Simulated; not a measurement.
## Run report: PbSe, field-gradient calculation

The run: field-gradient calculation of PbSe (2 atoms in the cell). Method and program: DFT, PBEsol, PAW with the program's default frozen-core files, scalar-relativistic, no spin polarisation.

The structure derives from an entry of the Crystallography Open Database. Its volume is 1.02 times that of the source entry. It belongs to a series of runs on one base structure; here: volume scaled by 1.02, PAW files. Figures and captions count atoms from 1; the log counts them from 0 in places.

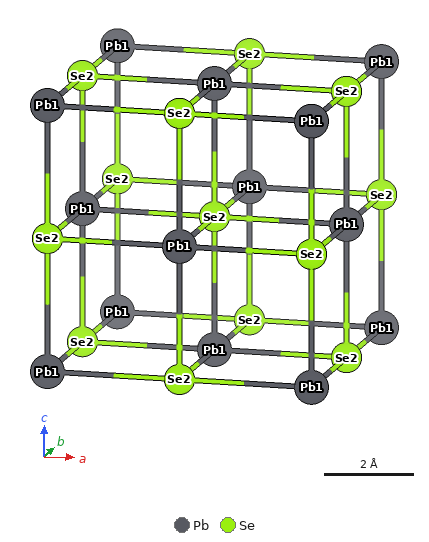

The structure (ball-and-stick view of the cell 4 times as large as that of the calculation, set on its symmetry axes, seen slightly off an axis; atoms are numbered from 1 in the order of the input). Near neighbours in the crystal (not all of them lie inside the picture): Pb has 6 Se at 3.08 Å; Se has 6 Pb at 3.08 Å.

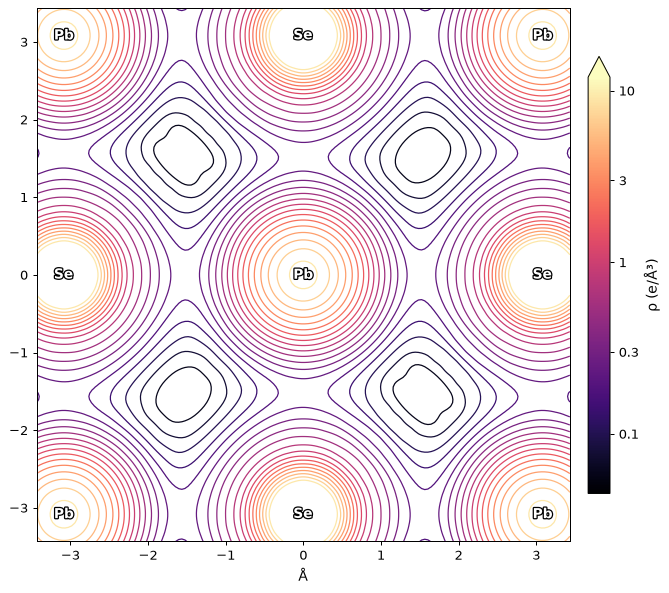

Valence pseudo-density on the (010) plane of the conventional cell. The section cuts through Pb and Se sites. Pb–Se (3.08 Å): the density is about 0.21 e/Å³ at the midpoint. Away from the nuclei the density in this plane falls to 0.04 e/Å³ at its lowest. The plotted fields are those of the smooth pseudo-waves, so they aren't physical inside the PAW spheres.

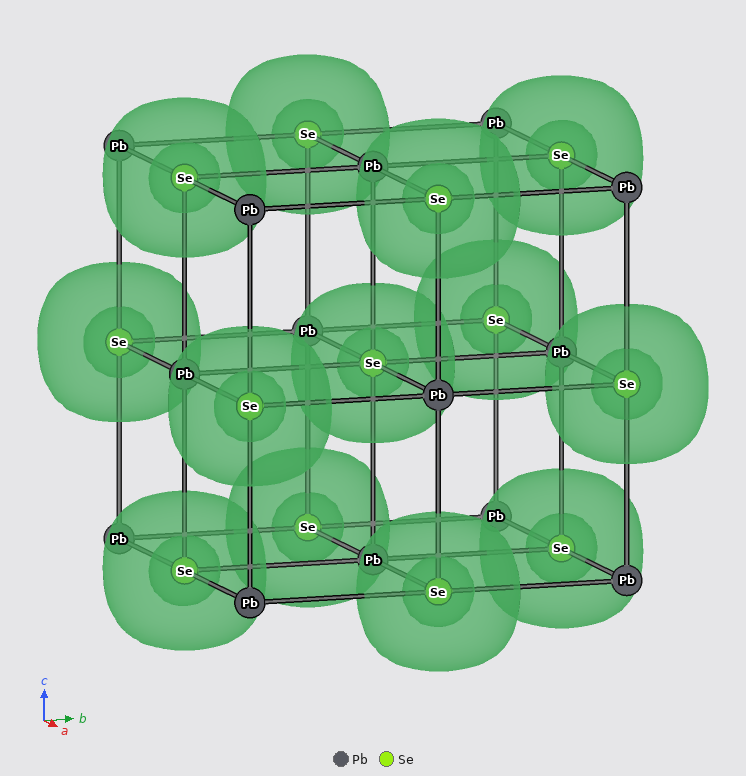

Isosurface of the electron localisation function at 0.65 (green), seen slightly off an axis. Only the valence region is drawn (cores and ρ < 0.01 e/Å³ removed). Sticks mark near contacts. The outline is the cell set on symmetry axes. Along the contacts the grid gives the following. Pb–Se (3.08 Å): the ELF peaks at about 0.80 in the valence shell of Se, 0.8 Å from its nucleus, and drops to about 0.25 between the two atoms.

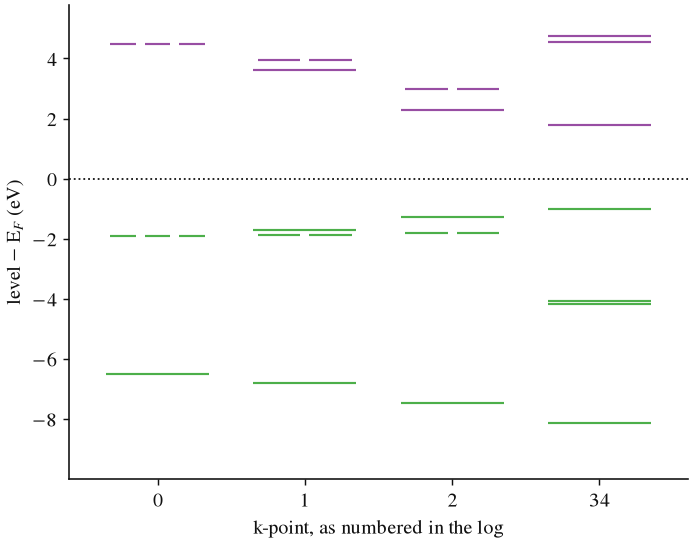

Kohn–Sham levels near the Fermi level (dotted) at the few k-points that the log prints; levels within 0.02 eV of each other stand side by side. Among these points the highest filled and lowest empty levels are 2.78 eV apart; the gap on the full mesh, 0.67 eV, has an edge at a point that isn't printed.

The input and output of the run follow.

Input
```yaml
crystal:
  lattice:
    - [0.0, 3.0824297301, 3.0824297301]
    - [3.0824297301, 0.0, 3.0824297301]
    - [3.0824297301, 3.0824297301, 0.0]
  atoms:
    - { symbol: Pb, position: [0.0, 0.0, 0.0] }
    - { symbol: Se, position: [0.5, 0.5, 0.5] }
kpoints:
  mp_grid: { grid: [9, 9, 9] }
scf:
  occupations: { method: fermi_dirac, width: 0.01 }
hamiltonian:
  xc: pbesol
  pseudopotentials: { kind: paw }
output:
  forces: true
  stress: true
  eigenvalues: true
  efg: { contact_densities: true }
  write_density: true
  write_potential: true
  elf: true
  volumetric_format: npy
```

Launched with:
```bash
dft run input.yaml --threads 1 --pin off --max-ram 3072MiB --backend cpu --events-out ev --progress --plain --runs-dir out
```

Log
```
Pb: output.efg is read without spin–orbit coupling, which moves field gradients at and beside such atoms by some per cent and up to a factor of two; PAW files take it under magnetization.noncollinear and magnetization.spin_orbit
Engine: dft, aarch64-unknown-linux-gnu
Pseudopotentials: kind: paw
Pseudopotential: Pb, paw, valence charge 14, recommended cutoff 420 eV (normal), Pb.paw
Pseudopotential: Se, paw, valence charge 16, recommended cutoff 420 eV (normal), Se.paw
Functional definition: PBEsol
  exchange = pbesol_x
  correlation = pbesol_c
Crystal: 2 atoms, lattice volume = 58.575 Å³
Basis set: ecut = 420 eV, 1139 PW (Γ), exchange–correlation on 60×60×60 points (8 copies of the dense FFT grid, shifted against one another)
Bands: 19, of which v1, the nominal top of the filled ones, is band 15 counted from 1 (14 counted from 0)
Symmetry: 48 space group operations
Space group: Fm-3m (ITA 225), of the structure as read, at distance tolerance 3.9e-5 Å
k-points: 35 of 729
Non-local potential: Pb, projectors of the file, l = 0: 2, l = 1: 2, l = 2: 2, l = 3: 2
Non-local potential: Se, projectors of the file, l = 0: 2, l = 1: 2, l = 2: 3, l = 3: 1
PAW form: soft (Blöchl's): semilocal exchange-correlation on the pseudo side does not see the compensation charge
PAW frozen core: Pb, regenerated for the run's functional, and the local potential with it (the file was generated under x = pbe(κ = 0.804, μ = 0.2195149727645171), c = pbe(β = 0.06672455060314922))
PAW frozen core: Se, regenerated for the run's functional, and the local potential with it (the file was generated under x = pbe(κ = 0.804, μ = 0.2195149727645171), c = pbe(β = 0.06672455060314922))
PAW one-centre angular grid: Pb, 590 points (default); XC on 64 Gauss nodes
PAW one-centre angular grid: Se, 590 points (default); XC on 64 Gauss nodes
Initial density: superposition of atomic densities (neutral atoms: chi_scale 0, normalization atom), corrected by the library's trained network
Initial wavefunctions: pseudopotential atomic-orbital guess
Functional: x = pbesol(κ = 0.804, μ = 0.12345679012345678), c = pbesol(β = 0.046)
SCF iter   1: F=—  HF=-17180.210082 eV  |F-HF|=—  |Δ(HF+E_count)|=         —  Δρ=2.37e-3  dr2=6.42e-3  ethr=1.77e-3  ⟨swp⟩=6.4  Hψ=3206  notcnv=0
preconditioner: auto → none  [insulator: Δε(μ)=0.653 eV  Ē_g=15.144 eV  σ=0.010 eV  W_gap=1.00  n_scr=14 (ndim 8)  ℏωp=21.7 eV  f_vac=0.024  D(μ)=0.00/eV (n_scr^D=0)  ε∞_Penn≈3.1]
SCF iter   2: F=—  HF=-17180.207496 eV  |F-HF|=—  |Δ(HF+E_count)|=   2.59e-3  Δρ=1.14e-3  dr2=9.23e-4  ethr=2.14e-5  ⟨swp⟩=2.9  Hψ=1321  notcnv=0
SCF iter   3: F=—  HF=-17180.207221 eV  |F-HF|=—  |Δ(HF+E_count)|=   2.75e-4  Δρ=3.46e-4  dr2=5.26e-5  ethr=3.08e-6  ⟨swp⟩=3.1  Hψ=1334  notcnv=0
SCF iter   4: F=—  HF=-17180.207231 eV  |F-HF|=—  |Δ(HF+E_count)|=   9.99e-6  Δρ=1.15e-4  dr2=3.65e-6  ethr=1.75e-7  ⟨swp⟩=3.0  Hψ=1194  notcnv=0
SCF iter   5: F=—  HF=-17180.207234 eV  |F-HF|=—  |Δ(HF+E_count)|=   2.73e-6  Δρ=2.55e-5  dr2=3.61e-7  ethr=1.22e-8  ⟨swp⟩=2.0  Hψ=1187  notcnv=0
SCF iter   6: F=-17180.207233 eV  HF=-17180.207233 eV  |F-HF|=2.43e-8  |Δ(HF+E_count)|=   3.06e-7  Δρ=5.93e-6  dr2=1.90e-8  ethr=3.33e-10  ⟨swp⟩=9.1  Hψ=4892  notcnv=0
SCF 1 converged in 6 iterations: F = -17180.207233 eV  dr2 = 1.90e-8
  Residual-converged pass: ⟨swp⟩=1.0  Hψ=805  notcnv=0  max |occ|·‖R‖ = 6.8e-9 eV (tolerance 1.0e-8 eV)  dr2=1.90e-8  dr2_onsite=1.53e-8  max |Δocc| = 7.5e-24
  greatest PAW one-centre occupation: 1.000 electrons in one spin orbital (limit 2), on the Se atom at site 1 (counted from 0), in its partial waves of l = 2
SCF converged after 6 iterations
Free energy (F): -17180.207233 eV
Harris-Foulkes:  -17180.207233 eV  (|F-HF|=2.43e-8)
Internal energy: -17180.207233 eV  (E = F + TS)
E sigma→0 (E₀):  -17180.207233 eV
Fermi energy:    8.666742 eV
--- Per-component energies (eV) ---
  E_band       = -437.957196
  E_kinetic    = 405.303371
  E_local      = -3565.299467  (includes V_loc(G=0)·N_el)
  E_nonlocal   = -240.712702
  E_hartree    = 1653.815305
  E_xc         = -322.542511
  E_vxc        = -230.906222  (∫ρ·V_xc dr)
  E_paw        = -12121.413985  (= ΣΔE_a)
  E_vpaw       = -113.980031  (= ΣTr[D̂ρ^β])
  E_aug_tail   = -0.000574  (compensation charges beyond the density's cutoff)
  E_ewald      = -2990.427237
  E_core_change = 1.070567  (= ΣΔE_core)
  E_smearing   = -0.000000  (= −TS)
  E_closure    = 0.000000  (closes the sum)
  Σ components = -17180.207233   (vs F -17180.207233, Δ=0.00e0)
--- Forces (eV/Å), atoms counted from 1 ---
  atom   1  Pb    -0.00000000     0.00000000     0.00000000
  atom   2  Se     0.00000000    -0.00000000    -0.00000000
  max |Σ_I F_I| component: 9.86e-31 eV/Å
--- Stress (GPa, compression-positive) ---
       -1.544971      -0.000000      -0.000000
        0.000000      -1.544971      -0.000000
        0.000000       0.000000      -1.544971
  P = ⅓ Tr σ = -1.5450 GPa (-15.450 kbar)
--- PAW observables at the nuclei: V_zz in 10²¹ V/m², potentials from the cell's mean, atoms counted from 1 ---
  atom   1  Pb V_zz =    +0.000000   η = 0.0000   by run symmetry: forbidden
            electrostatic potential = -17477.914601 V   contact ρ = 16511957.242144 e/Å³
  atom   2  Se V_zz =    -0.000000   η = 0.0000   by run symmetry: forbidden
            electrostatic potential = -4712.277498 V   contact ρ = 262402.151074 e/Å³
--- Band table (eV; the first three rows and the last of 35) ---
  k-point 0: bands = ["-38.6763", "-38.6763", "-38.6741", "-38.6741", "-38.6741", "-8.2005", "-8.2005", "-8.2005", "-8.1984", "-8.1984", "-4.9062", "2.1676", "6.7483", "6.7483", "6.7483", "13.1575", "13.1575", "13.1575", "15.0245"]
  k-point 1: bands = ["-38.6763", "-38.6763", "-38.6741", "-38.6741", "-38.6741", "-8.2016", "-8.2016", "-8.2000", "-8.1964", "-8.1964", "-4.8155", "1.8755", "6.7794", "6.7794", "6.9490", "12.2723", "12.6220", "12.6220", "14.8285"]
  k-point 2: bands = ["-38.6763", "-38.6763", "-38.6741", "-38.6741", "-38.6741", "-8.2082", "-8.2082", "-8.1990", "-8.1874", "-8.1874", "-4.5615", "1.1851", "6.8719", "6.8719", "7.3874", "10.9358", "11.6504", "11.6504", "14.8688"]
  k-point 34: bands = ["-38.6763", "-38.6763", "-38.6741", "-38.6741", "-38.6740", "-8.2796", "-8.1993", "-8.1937", "-8.1828", "-8.1599", "-3.5411", "0.5323", "4.4980", "4.6113", "7.6704", "10.4507", "13.2027", "13.4097", "15.7009"]
```

File rho_z.tsv
```
# z_ang	rho[e/angstrom^3]
# format = dft-planar-average/11
# lattice	0.000000000	3.082429730	3.082429730
# lattice	3.082429730	0.000000000	3.082429730
# lattice	3.082429730	3.082429730	0.000000000
# sites	2
# site	82	0.000000000	0.000000000	0.000000000
# site	34	3.082429730	3.082429730	3.082429730
0.000000	7.029543e-1
0.145307	6.775507e-1
0.290614	6.091749e-1
0.435921	5.169407e-1
0.581229	4.212172e-1
0.726536	3.374036e-1
0.871843	2.755538e-1
1.017150	2.391556e-1
1.162457	2.265136e-1
1.307764	2.383201e-1
1.453071	2.845306e-1
1.598378	3.868937e-1
1.743686	5.723553e-1
1.888993	8.382709e-1
2.034300	1.100431e0
2.179607	1.213436e0
2.324914	1.100431e0
2.470221	8.382709e-1
2.615528	5.723553e-1
2.760835	3.868937e-1
2.906143	2.845306e-1
3.051450	2.383201e-1
3.196757	2.265136e-1
3.342064	2.391556e-1
3.487371	2.755538e-1
3.632678	3.374036e-1
3.777985	4.212172e-1
3.923293	5.169407e-1
4.068600	6.091749e-1
4.213907	6.775507e-1
```

File v_z.tsv
```
# z_ang	v_es[eV]	v_tot[eV]
# format = dft-planar-average/11
# xc	pbesol
# density_cutoff_ev	1680
# datasets	Pb=:simpson_from_first_knot:soft:shift=-1150160	Se=:simpson_from_first_knot:soft:shift=-935943
# lattice	0.000000000	3.082429730	3.082429730
# lattice	3.082429730	0.000000000	3.082429730
# lattice	3.082429730	3.082429730	0.000000000
# sites	2
# site	82	0.000000000	0.000000000	0.000000000
# site	34	3.082429730	3.082429730	3.082429730
0.000000	2.356100e0	-8.062262e0
0.145307	2.414118e0	-7.965844e0
0.290614	2.609030e0	-7.656461e0
0.435921	2.990306e0	-7.092123e0
0.581229	3.614235e0	-6.237891e0
0.726536	4.503026e0	-5.107300e0
0.871843	5.583663e0	-3.817895e0
1.017150	6.579913e0	-2.679956e0
1.162457	7.168894e0	-2.020411e0
1.307764	7.303650e0	-1.876410e0
1.453071	7.222222e0	-2.012031e0
1.598378	7.189371e0	-2.161595e0
1.743686	7.232297e0	-2.271079e0
1.888993	7.284299e0	-2.365072e0
2.034300	7.323146e0	-2.428962e0
2.179607	7.336795e0	-2.452033e0
2.324914	7.323146e0	-2.428962e0
2.470221	7.284299e0	-2.365072e0
2.615528	7.232297e0	-2.271079e0
2.760835	7.189371e0	-2.161595e0
2.906143	7.222222e0	-2.012031e0
3.051450	7.303650e0	-1.876410e0
3.196757	7.168894e0	-2.020411e0
3.342064	6.579913e0	-2.679956e0
3.487371	5.583663e0	-3.817895e0
3.632678	4.503026e0	-5.107300e0
3.777985	3.614235e0	-6.237891e0
3.923293	2.990306e0	-7.092123e0
4.068600	2.609030e0	-7.656461e0
4.213907	2.414118e0	-7.965844e0
```

Key numbers

- outcome: converged
- space group (tolerance 0.01 Å): Fm-3m (225)
- electrons treated: 30
- free energy: −17180.2072 eV
- Fermi energy: 8.667 eV
- gap on the k-point mesh: 0.67 eV
- pressure: −1.54 GPa
- field gradient V_zz (10²¹ V/m²): zero at all sites
- largest force (length of the vector): under 0.001 eV/Å
- hardware: 1 thread of Arm Neoverse V2, 24 GiB of memory available, shared host
- wall time: 4.3 s
- peak memory: 0.42 GiB

Notes

The program warns: the field gradients leave out spin–orbit coupling. Spin–orbit coupling is left out, which matters for Pb.
